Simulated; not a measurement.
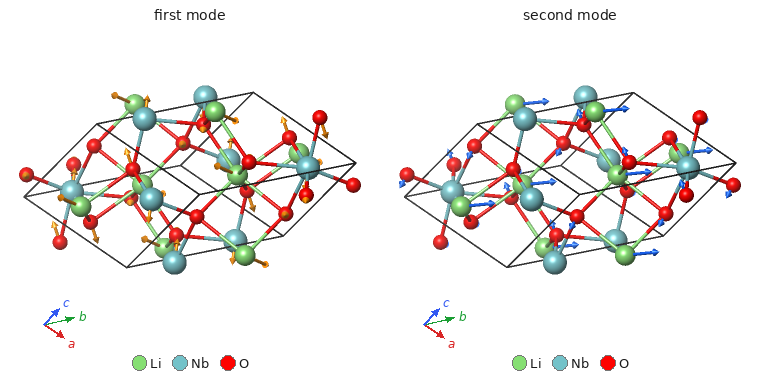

The system is LiNbO₃ (R-3, No. 148; 10 atoms in the cell); the picture shows the reference structure; its two panels give the patterns of the first and the second mode as arrows. The energy is mapped over two normal modes frozen in (zone-centre modes of the 10-atom cell of this scan). The first coordinate is: amplitude of mode 16 (286 cm⁻¹), largest displacement; the second: amplitude of mode 17 (290 cm⁻¹), largest displacement. Nothing is relaxed (the cell and all other modes fixed). The scan uses a 9 × 9 grid; 45 points were computed and 36 follow by symmetry. Points are written as (first, second). Energies are in eV per cell, from the lowest grid point. All numbers below come from an electronic-structure code, DFT PBEsol, scalar-relativistic, plane waves, PAW. Settings: cutoff 520 eV, k-mesh 6×6×6, gaussian smearing 0.05 eV, no spin polarisation.

Its coordinates:

```yaml
crystal:
  lattice:
    - [2.59747, 1.49965, 4.72646]
    - [-2.59747, 1.49965, 4.72646]
    - [0.00000, -2.99930, 4.72646]
  atoms:
    - { symbol: Li, position: [0.35675, 0.35675, 0.35675] }
    - { symbol: Li, position: [0.64325, 0.64325, 0.64325] }
    - { symbol: Nb, position: [0.14441, 0.14441, 0.14441] }
    - { symbol: Nb, position: [0.85559, 0.85559, 0.85559] }
    - { symbol: O, position: [0.56109, 0.95691, 0.21572] }
    - { symbol: O, position: [0.21572, 0.56109, 0.95691] }
    - { symbol: O, position: [0.95691, 0.21572, 0.56109] }
    - { symbol: O, position: [0.43891, 0.04309, 0.78428] }
    - { symbol: O, position: [0.78428, 0.43891, 0.04309] }
    - { symbol: O, position: [0.04309, 0.78428, 0.43891] }
```

The input of one point:

```yaml
crystal:
  lattice:
    - [2.5974691422, 1.4996495084, 4.7264551862]
    - [-2.5974691422, 1.4996495084, 4.7264551862]
    - [0.0, -2.999299017, 4.7264551861]
  atoms:
    - { symbol: Li, position: [0.3567507877, 0.3567507877, 0.3567507877] }
    - { symbol: Li, position: [0.6432492123, 0.6432492123, 0.6432492123] }
    - { symbol: Nb, position: [0.1444094937, 0.1444094937, 0.1444094937] }
    - { symbol: Nb, position: [0.8555905063, 0.8555905063, 0.8555905063] }
    - { symbol: O, position: [0.5610912778, 0.9569062817, 0.2157165794] }
    - { symbol: O, position: [0.2157165794, 0.5610912778, 0.9569062817] }
    - { symbol: O, position: [0.9569062817, 0.2157165794, 0.5610912778] }
    - { symbol: O, position: [0.4389087222, 0.0430937183, 0.7842834206] }
    - { symbol: O, position: [0.7842834206, 0.4389087222, 0.0430937183] }
    - { symbol: O, position: [0.0430937183, 0.7842834206, 0.4389087222] }
basis:
  ecutwfc: 520.0
kpoints:
  mp_grid: { grid: [6, 6, 6] }
hamiltonian:
  xc: pbesol
  pseudopotentials: { kind: paw, paw: { folder: soft_1 } }
scf:
  occupations: { method: gaussian, width: 0.05 }
output:
  forces: true
  stress: true
  eigenvalues: true
  write_density: true
  write_potential: true
  elf: true
  volumetric_format: npy
```

Range: amplitude of mode 16 (286 cm⁻¹), largest displacement from −0.279 to 0.279 Å; amplitude of mode 17 (290 cm⁻¹), largest displacement from −0.448 to 0.448 Å.

> What will the energy surface look like?

The lowest grid point is at (0.000 Å, 0.000 Å). No other kind of well shows on this grid. The highest grid point, (−0.279 Å, −0.448 Å), lies 2.22 eV above the lowest. The gap on the k-mesh is 4.0 eV at the lowest point and runs from 2.9 to 4.0 eV over the map.

```tsv
second ↓, first →	−0.279	−0.209	−0.140	−0.070	0.000	0.070	0.140	0.209	0.279
0.448	2.22	1.56	1.14	0.90	0.83	0.90	1.08	1.39	1.80
0.336	1.62	1.07	0.71	0.51	0.45	0.51	0.67	0.93	1.28
0.224	1.21	0.74	0.42	0.25	0.19	0.24	0.39	0.61	0.92
0.112	0.98	0.54	0.26	0.10	0.05	0.09	0.23	0.44	0.72
0.000	0.90	0.48	0.20	0.05	0.00	0.04	0.17	0.38	0.65
−0.112	0.98	0.54	0.26	0.10	0.05	0.09	0.23	0.44	0.72
−0.224	1.21	0.74	0.42	0.25	0.19	0.24	0.39	0.61	0.92
−0.336	1.62	1.07	0.71	0.51	0.45	0.51	0.67	0.93	1.28
−0.448	2.22	1.56	1.14	0.90	0.83	0.90	1.08	1.39	1.80
```

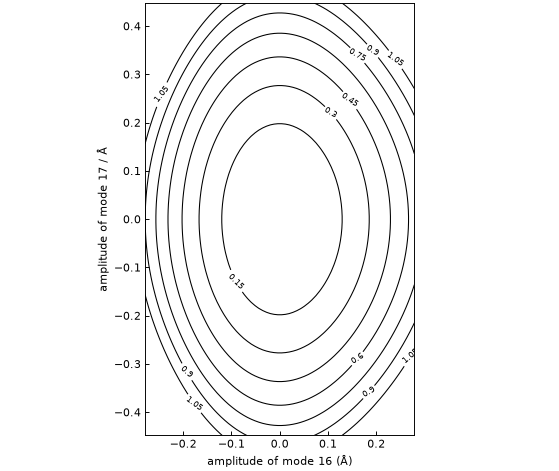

In the figure: contour lines labelled in eV (none above 1.05). Between grid points the surface is interpolated.

Each point was launched as `dft run input.yaml --threads 4 --pin off --max-ram 8192MiB --backend cpu --events-out ev --progress --plain --runs-dir out`. The whole map (45 points run) took 20 min on 4 threads of Arm Neoverse N1, on a shared host.
